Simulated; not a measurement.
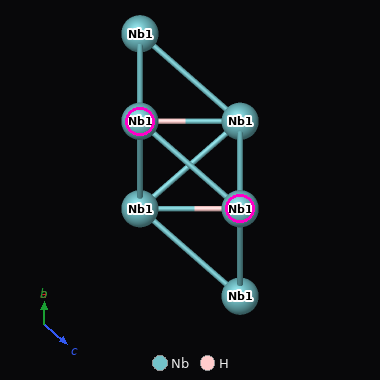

The system is NbH (I4/mmm, No. 139; 2 atoms in the cell); the picture shows the reference structure. Atom H2 is moved over a plane while all other atoms and the cell stay fixed (its periodic images move with it) (x along [1 0 0], y along [0 1 0], z along [0 0 1] of the conventional cell). The first coordinate is: shift of H2 along the Cartesian direction [1 1 0]; the second: shift of H2 along z. The scan uses a 5 × 5 grid; 9 points were computed and 16 follow by symmetry. Points are written as (first, second). All energies are given in eV per cell relative to the lowest grid point. The reference cell is the one listed in the database, not relaxed at this level. Method: DFT PBEsol, scalar-relativistic, plane waves, PAW. Settings: cutoff 420 eV, k-mesh 20×20×20, gaussian smearing 0.15 eV, no spin polarisation.

Its coordinates:

```xyz
2
Lattice="-1.6070 1.6070 1.9843 1.6070 -1.6070 1.9843 1.6070 1.6070 -1.9843" Properties=species:S:1:pos:R:3 pbc="T T T"
Nb    0.0000    0.0000    0.0000
H     0.0000    0.0000    1.9843
```

Range: shift of H2 along the Cartesian direction [1 1 0] from −0.450 to 0.450 Å; shift of H2 along z from −0.450 to 0.450 Å.

> What landscape does the calculation give?

The lowest grid point is at (0.000 Å, 0.000 Å). It is the only kind of minimum in the scanned range. The highest grid point, (0.000 Å, −0.450 Å), lies 1.13 eV above the lowest.

| second ↓, first → | −0.450 | −0.225 | 0.000 | 0.225 | 0.450 |
| --- | --- | --- | --- | --- | --- |
| 0.450 | 0.80 | 1.01 | 1.13 | 1.01 | 0.80 |
| 0.225 | 0.26 | 0.21 | 0.24 | 0.21 | 0.26 |
| 0.000 | 0.13 | 0.01 | 0.00 | 0.01 | 0.13 |
| −0.225 | 0.26 | 0.21 | 0.24 | 0.21 | 0.26 |
| −0.450 | 0.80 | 1.01 | 1.13 | 1.01 | 0.80 |

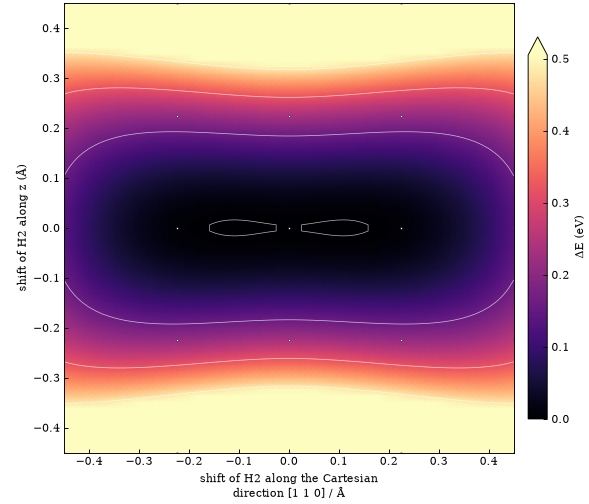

The picture shows a smooth colour map with a few white contour lines, dots at the grid points, one colour for all values above the top of the scale. Between grid points the surface is interpolated.
